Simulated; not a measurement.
A periodic structure is given below.

```cif
data_structure
_symmetry_space_group_name_H-M 'P 1'
_symmetry_Int_Tables_number 1
_cell_length_a 5.8256
_cell_length_b 5.8256
_cell_length_c 5.8256
_cell_angle_alpha 90.000
_cell_angle_beta 90.000
_cell_angle_gamma 90.000
_cell_volume 197.71
loop_
_atom_site_label
_atom_site_type_symbol
_atom_site_fract_x
_atom_site_fract_y
_atom_site_fract_z
_atom_site_occupancy
Y1 Y 0.50000 0.00000 0.00000 1
As1 As 0.00000 0.00000 0.00000 1
Y2 Y 0.50000 0.50000 0.50000 1
As2 As 0.00000 0.50000 0.50000 1
Y3 Y 0.00000 0.00000 0.50000 1
As3 As 0.50000 0.00000 0.50000 1
Y4 Y 0.00000 0.50000 0.00000 1
As4 As 0.50000 0.50000 0.00000 1
```

Question: What crystal do these data define?

Answer: Its composition is YAs. Space group: Fm-3m (No. 225). Lattice: face-centred cubic. It belongs to the family called rock salt (NaCl type). The cell has 8 atoms, namely 4 Y, 4 As. The Y atoms are each bonded to six As in an octahedral arrangement at 2.91 Å. Each As atom has six Y in an octahedral arrangement at 2.91 Å around it. The bonds build a three-dimensional framework.

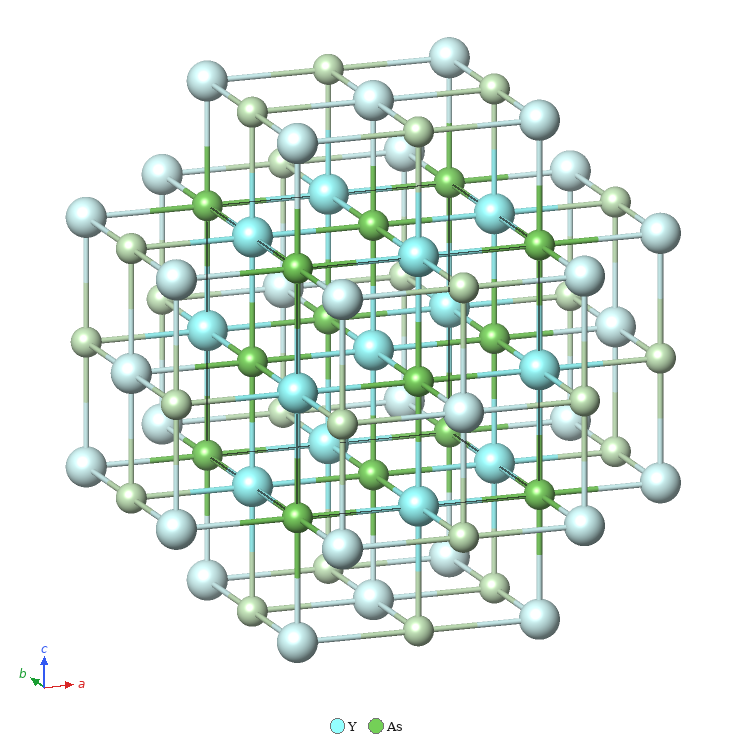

Crystal structure, ball-and-stick style, seen slightly off an axis. Lines trace the edges of the conventional unit cell. The bonded neighbours beyond the faces are included, in fainter colours.

Provenance: a structure as deposited in the Crystallography Open Database. Earlier steps of the study, as a rule a relaxation of our own, may have changed the cell and positions, so they can lie some per cent off the listed ones. The program was used for an electronic-structure calculation on it.

Time and hardware: the PBE single point behind this (2 atoms in its input) took 0.64 s (wall time) on 4 threads of Arm Neoverse N1, with a peak memory of 0.32 GiB. The command was `dft run input.yaml --threads 4 --pin off --max-ram 3686MiB --backend cpu --events-out ev --progress --plain --runs-dir out`. The host was shared with other jobs. The program was a development build.
